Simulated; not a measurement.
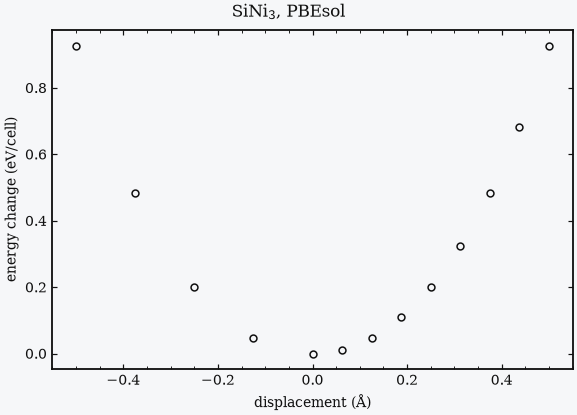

The figure shows the energy change against displacement for SiNi₃, space group Pm-3m (No. 221).

The given structure:
```xyz
4
Lattice="3.4612 0.0000 0.0000 0.0000 3.4612 0.0000 0.0000 0.0000 3.4612" Properties=species:S:1:pos:R:3 pbc="T T T"
Si    0.0000    0.0000    0.0000
Ni    0.0000    1.7306    1.7306
Ni    1.7306    0.0000    1.7306
Ni    1.7306    1.7306    0.0000
```

Method: all atoms of one element of a crystal moved along a line, all else fixed, by plane-wave density functional theory with PAW datasets, free energies less that of the undisturbed cell, pressure positive in compression; scalar-relativistic. Level: PBEsol, no spin polarisation.

| setting | value |
| --- | --- |
| wave cutoff | 420 eV |
| k mesh | 14×14×14 |
| occupations | Gaussian |
| smearing width | 0.15 eV |
| k shift | (0, 0, 0) (mesh steps) |
| start | relaxed |
| moved element | Ni |
| direction | (0, 1, 0) (Cartesian unit vector) |

The points at displacement −0.375, −0.125, 0.25 and 0.5 follow from computed ones by symmetry.

From this curve and the settings, what does the calculation give for the force along the direction (sum over moved atoms) and pressure at the same points?

The force along the direction (sum over moved atoms) falls from 4.31 eV/Å at displacement −0.5000 Å to −4.31 eV/Å at 0.5000 Å, and changes sign near 0.00 Å. The pressure goes from 14.6 GPa at displacement −0.5000 Å to 14.6 GPa at 0.5000 Å, not monotonically, with a low of 0.0 GPa at 0.0000 Å.

| displacement (Å) | force along the direction (sum over moved atoms) (eV/Å) | pressure (GPa) |
| --- | --- | --- |
| −0.5000 | 4.31 | 14.6 |
| −0.3750 | 2.86 | 8.1 |
| −0.2500 | 1.70 | 3.6 |
| −0.1250 | 0.78 | 0.9 |
| 0.0000 | 0.00 | 0.0 |
| 0.0625 | −0.38 | 0.2 |
| 0.1250 | −0.78 | 0.9 |
| 0.1875 | −1.21 | 2.0 |
| 0.2500 | −1.70 | 3.6 |
| 0.3125 | −2.24 | 5.6 |
| 0.3750 | −2.86 | 8.1 |
| 0.4375 | −3.55 | 11.1 |
| 0.5000 | −4.31 | 14.6 |

Limits of the calculation: no spin polarisation, a magnetic state may lie lower.

Time and hardware: 9 of the runs behind this (PBEsol single point; inputs of 4 atoms) took 14 to 47 s of wall time each (median 32 s), on one thread of Intel Xeon Platinum 8259CL (Skylake/Cascade Lake). Launch command: `dft run input.yaml --threads 1 --pin off --max-ram 2560MiB --backend cpu --events-out ev --progress --plain --runs-dir out`. The hosts were shared, so the times are rough. The program was a development build.
